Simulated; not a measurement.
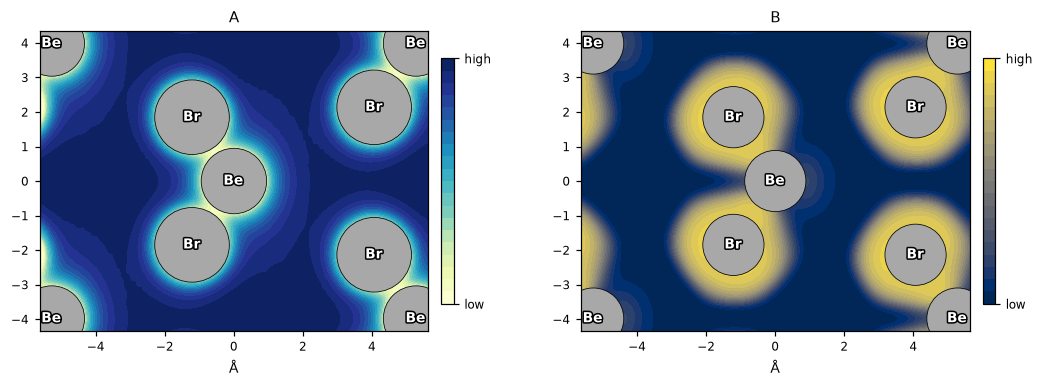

BeBr2: 2 fields on the (101) plane of the conventional cell, with unlabelled colour scales. Grey discs cover the atomic cores.

Space group Ibam; not relaxed (largest force 0.3 eV/Å).

Method: DFT, PAW plane waves, r2SCAN.

Match the panels to the quantities (electron localisation function and electrostatic potential energy of an electron).

Panel A: electrostatic potential energy of an electron (low next to the atoms, rising into the space between them). Panel B: electron localisation function. From the grid: Be–Br (2.22 Å): the ELF is about 0.90 at the midpoint.

Time and hardware: the run behind this (6 atoms in its input) took 1.8 min of wall time on one thread (processor not recorded). The program was a development build.
